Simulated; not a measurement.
# Mending a geometry relaxation on ZrS2

System: ZrS2 (3 atoms in the cell).
Method of the first run: DFT, PBE, plane waves, PAW.

The structure derives from a Materials Project entry. Text and figures count atoms from 1; the logs count them from 0 in places.

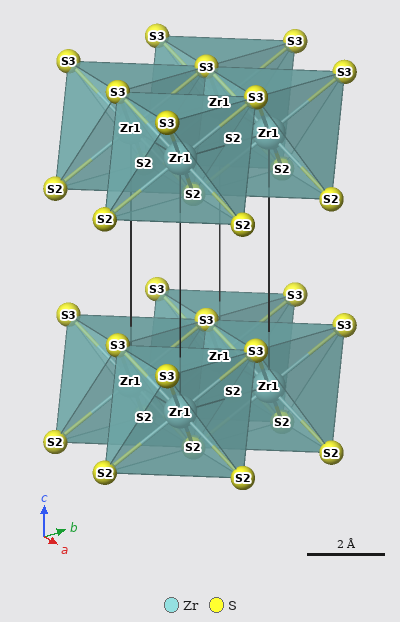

Fig. 1: The starting structure (polyhedral view of the cell of the calculation, seen slightly off an axis; polyhedra are completed across the faces of the cell; atoms are numbered from 1 in the order of the input).

## The input, the first run
```yaml
crystal:
  lattice:
    - [3.6483562294, 0.0, 0.0]
    - [-1.8241781147, 3.1595691767, 0.0]
    - [0.0, 0.0, 6.7984556864]
  atoms:
    - { symbol: Zr, position: [0.0, 0.0, 0.0] }
    - { symbol: S, position: [0.6666666667, 0.3333333333, 0.7856836137] }
    - { symbol: S, position: [0.3333333333, 0.6666666667, 0.2143163863] }
basis:
  ecutwfc: 420
  ecutrho_ratio: 0
kpoints:
  mp_grid: { grid: [12, 12, 4] }
hamiltonian:
  xc: pbe
scf:
  occupations: { method: gaussian, width: 0.02 }
  max_iter: 60
output:
  forces: true
  eigenvalues: true
  stress: true
relax:
  adjacent_minimum: "off"
  f_tol: 0.008
  max_steps: 40
  cell: { stress_tol: 0.015, fix: [a, b, gamma] }
```

Command:
```bash
dft run input.yaml --threads 1 --pin off --max-ram 2560MiB --backend cpu --events-out ev --progress --plain --runs-dir out
```

Hardware: 1 thread of Intel Xeon (Sapphire Rapids), 32 GiB of memory available, shared host.

## Output (the first run)
```
Error: invalid value for `basis.ecutrho_ratio`: must be in [1, 1024]; got 0
```

**Diagnose this run and give a change of the input that cures it.**

This input holds a deliberate fault: a density cutoff below the usual four times the waves' (`basis.ecutrho_ratio`). The density grid cannot represent the products of the waves. The program refused the input: “invalid value for `basis.ecutrho_ratio`: must be in [1, 1024]; got 0”

A run of the same system that converges differs from this input as follows (lines with − go, lines with + come):
```diff
-  ecutrho_ratio: 0
-  max_iter: 60
```

## Output, shortened to warnings, some set-up lines, iterations and results (the second run)
```
Basis set: ecut = 420 eV, 1511 PW (Γ), exchange–correlation on 50×50×96 points (8 copies of the dense FFT grid, shifted against one another)
Symmetry: 12 space group operations
k-points: 69 of 576
Initial density: superposition of atomic densities (neutral atoms: chi_scale 0, normalization atom), corrected by the library's trained network
[...]
SCF iter   1: F=—  HF=-5992.646577 eV  |F-HF|=—  |Δ(HF+E_count)|=         —  Δρ=1.20e-3  dr2=1.07e-3  ethr=1.77e-3  ⟨swp⟩=6.0  Hψ=6428  notcnv=0
SCF iter   2: F=—  HF=-5992.645916 eV  |F-HF|=—  |Δ(HF+E_count)|=   6.61e-4  Δρ=6.70e-4  dr2=2.43e-4  ethr=4.44e-6  ⟨swp⟩=2.2  Hψ=2406  notcnv=0
SCF iter   3: F=—  HF=-5992.646154 eV  |F-HF|=—  |Δ(HF+E_count)|=   2.38e-4  Δρ=1.94e-4  dr2=9.82e-5  ethr=1.01e-6  ⟨swp⟩=2.0  Hψ=1569  notcnv=0
SCF iter   4: F=—  HF=-5992.646146 eV  |F-HF|=—  |Δ(HF+E_count)|=   8.04e-6  Δρ=5.89e-5  dr2=9.68e-6  ethr=4.09e-7  ⟨swp⟩=2.2  Hψ=1403  notcnv=0
SCF iter   5: F=—  HF=-5992.646153 eV  |F-HF|=—  |Δ(HF+E_count)|=   7.11e-6  Δρ=2.52e-5  dr2=8.26e-7  ethr=4.03e-8  ⟨swp⟩=2.0  Hψ=1518  notcnv=0
[... 22 lines ...]
SCF iter   3: F=—  HF=-5992.646997 eV  |F-HF|=—  |Δ(HF+E_count)|=  7.28e-12  Δρ=3.06e-7  dr2=3.75e-11  ethr=1.00e-12  ⟨swp⟩=1.0  Hψ=1104  notcnv=0
SCF iter   4: F=—  HF=-5992.646997 eV  |F-HF|=—  |Δ(HF+E_count)|=    0.00e0  Δρ=2.01e-7  dr2=1.53e-11  ethr=1.00e-12  ⟨swp⟩=1.0  Hψ=1104  notcnv=0
SCF iter   5: F=-5992.646997 eV  HF=-5992.646997 eV  |F-HF|=9.09e-13  |Δ(HF+E_count)|=  9.09e-13  Δρ=1.57e-8  dr2=8.16e-14  ethr=1.00e-12  ⟨swp⟩=5.1  Hψ=5110  notcnv=0
SCF 4 converged in 5 iterations: F = -5992.646997 eV  dr2 = 8.16e-14
relax step   4: F+E_penalty+E_count = -5992.64699728 eV  Δ(F+E_penalty+E_count) = +6.809e-7 eV  max|allowed force component| = 4.159e-4 eV/Å  Δτ_max = 0.0000 Å  P = +0.910 …
basis re-selected at this cell: Δ(F+E_penalty+E_count) = +6.809e-7 eV, ΔP = -0.000 GPa vs the last step (what re-selecting the basis moved, of the pressure what is left beyond the Pulay correction that the steps carried, after the strain that the cell walked since its last selection, with what the …
SCF converged after 5 iterations
Free energy (F): -5992.646997 eV
Harris-Foulkes:  -5992.646997 eV  (|F-HF|=9.09e-13)
Internal energy: -5992.646997 eV  (E = F + TS)
E sigma→0 (E₀):  -5992.646997 eV
Fermi energy:    5.715566 eV
--- Per-component energies (eV) ---
  E_band       = -206.790056
  E_kinetic    = 546.379907
  E_local      = -1715.104711  (includes V_loc(G=0)·N_el)
  E_nonlocal   = 134.567217
  E_hartree    = 641.642946
  E_xc         = -356.716908
  E_vxc        = -366.728760  (∫ρ·V_xc dr)
  E_paw        = -4153.818434  (= ΣΔE_a)
  E_vpaw       = -89.189629  (= ΣTr[D̂ρ^β])
  E_aug_tail   = 0.000027  (compensation charges beyond the density's cutoff)
  E_ewald      = -1089.597041
  E_smearing   = -0.000000  (= −TS)
  E_closure    = -0.000000  (closes the sum)
  Σ components = -5992.646997   (vs F -5992.646997, Δ=0.00e0)
--- Forces (eV/Å), atoms counted from 1 ---
  atom   1  Zr    -0.00000000    -0.00000000     0.00000000
  atom   2  S      0.00000000     0.00000000     0.00041590
  atom   3  S      0.00000000    -0.00000000    -0.00041590
  max |Σ_I F_I| component: 9.25e-18 eV/Å
--- Stress (GPa, compression-positive) ---
        1.367046       0.000000       0.000000
        0.000000       1.367046       0.000000
        0.000000       0.000000      -0.004555
  P = ⅓ Tr σ = 0.9098 GPa (9.098 kbar)
--- Relaxed structure (3 steps of the walk, 2 accepted, 1 SCFs on fresh bases) ---
  F+E_penalty+E_count = -5992.64699728 eV   max|allowed force component| = 4.159e-4 eV/Å   (the final SCF, on the basis selected at the relaxed cell)
  cell:  # Å, volume = 78.3627 Å³
    - [3.648356229390989, 1.3072191563924536e-95, -2.4235239437247733e-20]
    - [-1.8241781146954945, 3.1595691767078034, 1.211761971862652e-20]
    - [-4.516066716185928e-20, 5.711353880618507e-33, 6.798048915272396]
  atoms:
    - { symbol: Zr, position: [-5.418263163739331e-35, -1.0836526327478661e-34, -7.163611581413517e-73] }
    - { symbol: S, position: [0.6666666666666666, 0.3333333333333333, 0.7843947559498293] }
[...]
```

## The two runs side by side

| quantity | the first run | the second run |
| --- | --- | --- |
| outcome | refused | converged |
| free energy per atom (eV) | – | −1997.5490 |
| gap on the mesh (eV) | – | 1.02 |
| pressure (GPa) | – | 0.91 |
| volume per atom (Å³) | – | 26.12 |
| largest force (eV/Å) | – | 0.000 |
| SCF iterations | – | 24 |
| irreducible k-points | – | 69 |
